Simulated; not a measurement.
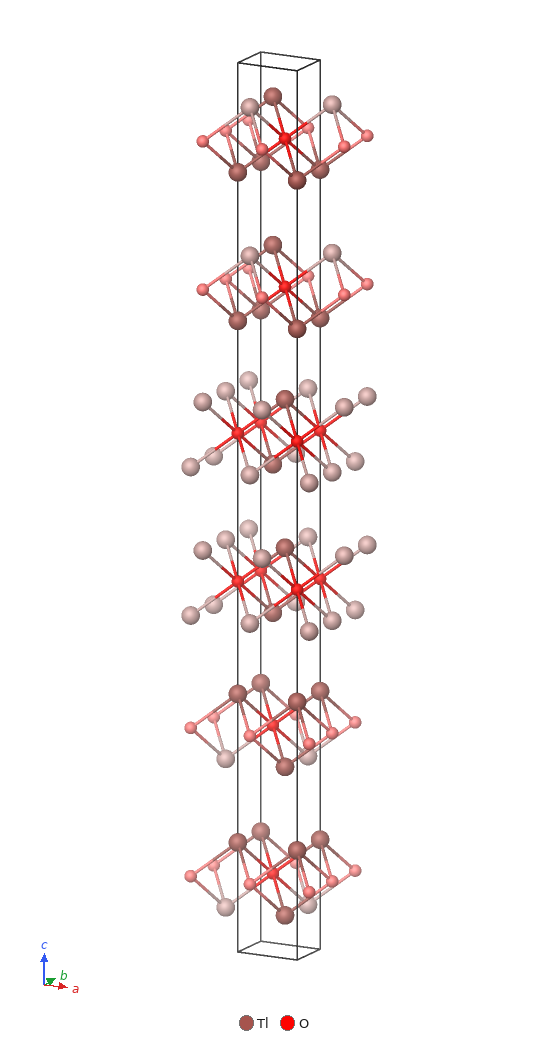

Shown here is a ball-and-stick view of the crystal, taken slightly off an axis. The box is the conventional unit cell; atoms on or close to its faces, edges and corners are drawn wherever they repeat. Outside the box, the atoms bonded to those within are drawn, in fainter colours.

Tl2O, space group R-3m (No. 166), a = 3.570 Å, b = 3.570 Å, c = 37.734 Å, α = 90.00°, β = 90.00°, γ = 120.00°. The model was built from a structure as deposited in the Crystallography Open Database. Earlier steps of the study, as a rule a relaxation of our own, may have changed the cell and positions, so they can lie some per cent off the listed ones. It was run through an electronic-structure code as a DFT input.

This one geometry was computed with an electronic-structure code (DFT, plane waves, PAW) at three levels of theory: PBE+D3(BJ), r2SCAN and LDA.

Q: Which level gives the highest pressure at this volume, and what does that say about its equilibrium volume?

A: Highest: PBE+D3(BJ) (0.0 GPa) and r2SCAN (-0.5 GPa), which points to the largest equilibrium volume. Lowest, with the smallest volume: LDA (-4.1 GPa). Levels within 0.5 GPa of each other can't be told apart.

Q: How does the band gap change with the level of theory?

A: LDA: a gap of 0.35 eV, indirect; PBE+D3(BJ): a gap of 0.41 eV, indirect; r2SCAN: a gap of 0.71 eV, indirect.

Q: Collect the results in a table.

A:
| level | cutoff (eV) | k-mesh of the run's cell | gap (eV) | pressure (GPa) |
| --- | --- | --- | --- | --- |
| PBE+D3(BJ) | 420 | 12×12×12 | 0.41 | 0.0 |
| r2SCAN | 500 | 12×12×12 | 0.71 | -0.5 |
| LDA | 420 | 12×12×12 | 0.35 | -4.1 |

Gaps are taken on the k-mesh or band path of each run.

Wall times with 6 atoms in the input: LDA single point, 5.2 min; PBE+D3(BJ) single point, 5.4 min; r2SCAN single point, 8.5 min. They ran on one thread of Arm Neoverse V1. Launch command: `dft run input.yaml --threads 1 --pin off --max-ram 2560MiB --backend cpu --events-out ev --progress --plain --runs-dir out`. This isn't a like-for-like benchmark. The hosts were shared, so the times are rough. The program was a development build.
